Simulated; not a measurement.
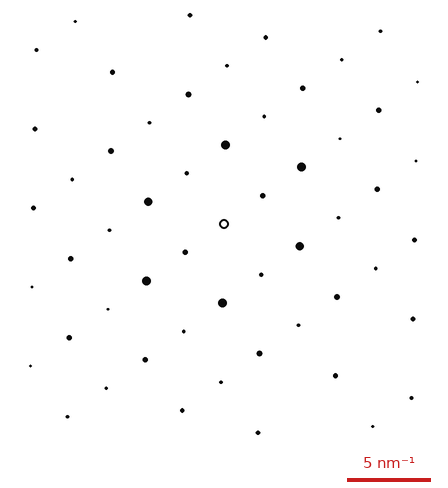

Computed electron diffraction pattern, 100 kV, single scattering only, B = 0.5 Å².

It belongs to MgB2, space group P6/mmm (No. 191), a = 3.05 Å, c = 3.46 Å (hexagonal axes). Structure: the geometry relaxed at fixed volume with DFT PBEsol, scalar-relativistic, plane waves, PAW.

```cif
data_structure
_symmetry_space_group_name_H-M 'P6/mmm'
_symmetry_Int_Tables_number 191
_cell_length_a 3.0497
_cell_length_b 3.0497
_cell_length_c 3.4561
_cell_angle_alpha 90.000
_cell_angle_beta 90.000
_cell_angle_gamma 120.000
_cell_volume 27.84
loop_
_atom_site_label
_atom_site_type_symbol
_atom_site_symmetry_multiplicity
_atom_site_Wyckoff_symbol
_atom_site_fract_x
_atom_site_fract_y
_atom_site_fract_z
_atom_site_occupancy
Mg1 Mg 1 a 0.00000 0.00000 0.00000 1
B1 B 2 d 0.33333 0.66667 0.50000 1
```

Question: Measure the pattern against the scale bar and name the zone.

Answer: The spots form a rectangular net whose two shortest vectors correspond to d = 3.46 Å and 2.64 Å, 90.0° apart. They index as 0 0 1 and 0 1 0, so the zone axis is ±[100] (or an equivalent direction of <100>).

Question: Which reflections of this zone are missing, and why?

Answer: Reflections such as 0 3 -1, 0 3 1 are allowed but too weak to see at this display level.

Time and hardware: the PBEsol fixed-volume relaxation behind this (3 atoms in its input) took 4.7 s on 4 threads (processor not recorded). The program was a development build.
